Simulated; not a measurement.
A series of calculations on InF$_{3}$

### Relaxation

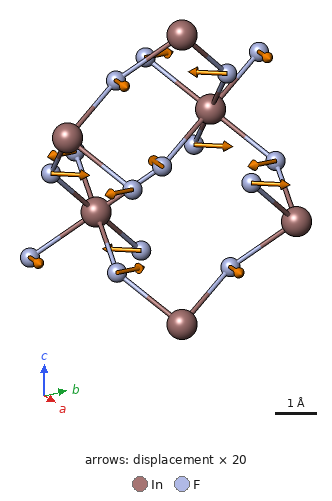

This is a relaxation of a crystal of InF₃ (set up in R-3c). The starting structure is drawn; orange arrows show the displacements (the part carried along by the change of the cell is left out), 20 times their true length.

The picture is a ball-and-stick view of the atoms within 4.2 Å of the atom that moves most (axes of the conventional cell (3 times the calculation's cell)), seen slightly off an axis. Lengths and directions refer to the drawn axes.

Case: volume × 1.03, shape and atoms relaxed.

Method: DFT LDA, scalar-relativistic, plane waves, PAW. Settings: plane-wave cutoff 420 eV; k-point mesh 6 × 6 × 6; occupations gaussian; smearing width 0.02 eV; no spin polarisation; cell relaxed at fixed volume; force threshold 0.01 eV/Å; at most 30 steps.

> Atoms of which element are displaced furthest, and by how much?

Fluorine: up to 0.051 Å, against 0.000 Å for indium.

> What happened in the run?

The energy falls by 3.7 meV per atom in 3 accepted moves (5 points after the start). The largest force component goes from 0.2 to 0.002 eV/Å. Pressure: −3.50 GPa at the start and −0.59 GPa at the end. At 2 points the geometry stayed and the basis and grid were re-selected for the new cell (energy shift of less than 0.05 meV per atom at most each time). The largest moves relative to the cell, 0.051 Å, are those of F atoms. In stays in place. The drawn cell changes at constant volume: a = b 5.140 → 5.167 Å (+0.5 %), c 14.687 → 14.531 Å (−1.1 %). Near-neighbour distances that change, for instance: F–In 2.079 → 2.060 Å. Among the angles between lasting bonds that change: In–F–In 135.3° → 137.7°. The space group stays R-3c (No. 167).

### Relaxation

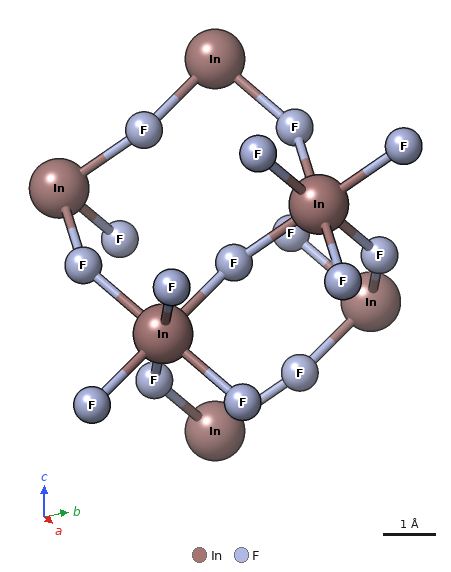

Solid InF₃ (set up in R-3c), before the relaxation. The picture is a ball-and-stick view of the atoms within 4.2 Å of the atom that moves most (axes of the conventional cell (3 times the calculation's cell)), seen slightly off an axis. Lengths and directions refer to the drawn axes.

Case: volume × 1.10, shape and atoms relaxed.

These are results of DFT LDA, scalar-relativistic, plane waves, PAW, not measurements.

Input file:
```yaml
crystal:
  lattice:
    - [2.6599690882, 1.5357338692, 4.8800286302]
    - [-2.6599690882, 1.5357338692, 4.8800286302]
    - [0.0, -3.0714677381, 4.8800286303]
  atoms:
    - { symbol: In, position: [0.0, 0.0, 0.0] }
    - { symbol: In, position: [0.5, 0.5, 0.5] }
    - { symbol: F, position: [0.8835941767, 0.6164058233, 0.25] }
    - { symbol: F, position: [0.25, 0.8835941767, 0.6164058233] }
    - { symbol: F, position: [0.6164058233, 0.25, 0.8835941767] }
    - { symbol: F, position: [0.1164058233, 0.3835941767, 0.75] }
    - { symbol: F, position: [0.75, 0.1164058233, 0.3835941767] }
    - { symbol: F, position: [0.3835941767, 0.75, 0.1164058233] }
basis:
  ecutwfc: 420
kpoints:
  mp_grid: { grid: [6, 6, 6] }
hamiltonian:
  xc: lda
scf:
  occupations: { method: gaussian, width: 0.02 }
output:
  forces: true
  stress: true
  eigenvalues: true
relax:
  adjacent_minimum: "off"
  f_tol: 0.01
  max_steps: 30
  cell: { stress_tol: 0.1, fix: [volume] }
```

Launched with:
```bash
dft run input.yaml --threads 2 --pin off --max-ram 5120MiB --backend cpu --events-out ev --progress --plain --runs-dir out
```

Where does the relaxation end?

Answer. The energy falls by 6.5 meV per atom in 4 accepted moves (7 points after the start). Largest force component: 0.22 eV/Å at the start, under 0.0001 eV/Å at the end. Pressure: −4.85 GPa at the start and −1.20 GPa at the end. At 3 points the geometry stayed and the basis and grid were re-selected for the new cell (energy shift of 0.2 meV per atom at most each time). The largest moves relative to the cell, 0.078 Å, are those of F3, F4, F5, F6, F7 and F8. F6 goes along +a. In stays in place. The drawn cell changes at constant volume: a = b 5.320 → 5.376 Å (+1.1 %), c 14.640 → 14.335 Å (−2.1 %). Among the contacts that change: In1–F3 2.086 → 2.061 Å. Bond angles that change, for instance: In1–F6–In2 140.2° → 143.8°. The space group stays R-3c (No. 167).

After the run, drawn alike:

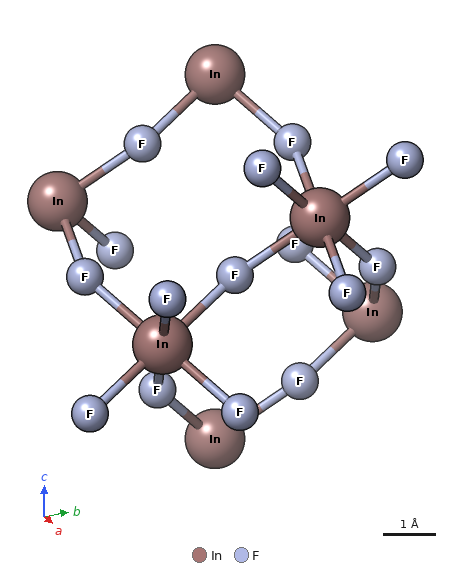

### A change

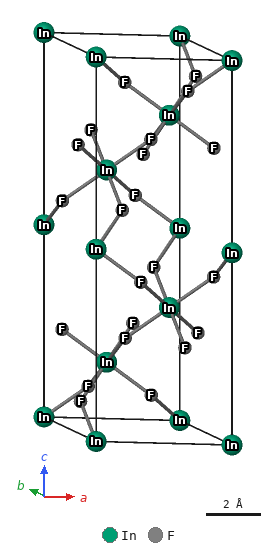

This is a crystal of InF3 (set up in R-3c). Style: ball-and-stick. Shown: the conventional cell (3 times the calculation's cell), slightly off an axis. Lengths and directions refer to the drawn axes.

Theory: DFT LDA, scalar-relativistic, plane waves, PAW. Settings: plane-wave cutoff 420 eV; k-point mesh 6 × 6 × 6; occupations gaussian; smearing width 0.02 eV; no spin polarisation.

Change: The volume is changed by −6.0 %. The cell's shape and the atoms are relaxed at that volume.

### What is the effect?

Energy change: +4.8 meV per atom. The pressure goes from 0.0 to 2.3 GPa. The volume changes by −6.0 %, with a = b 5.089 → 4.931 Å (−3.1 %), c 14.543 → 14.560 Å (+0.1 %). The largest moves relative to the cell, 0.087 Å, are those of F atoms. In stays in place. Among the bonded contacts that change: F–In 2.059 → 2.052 Å. The space group stays R-3c (No. 167).

The changed structure in the same view:

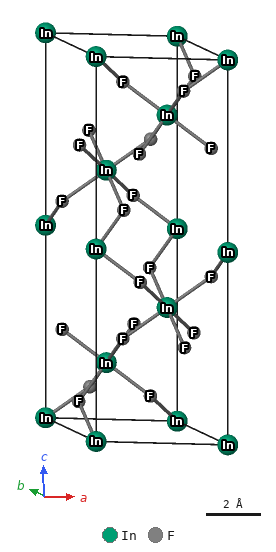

Wall-clock times with 8 atoms in the input: LDA fixed-volume relaxation (3 runs), 49 to 67 s each; LDA single point, 2 min. They ran on 2 threads of AMD EPYC (Zen 3). This isn't a like-for-like benchmark. The hosts were shared, and the program was a development build.
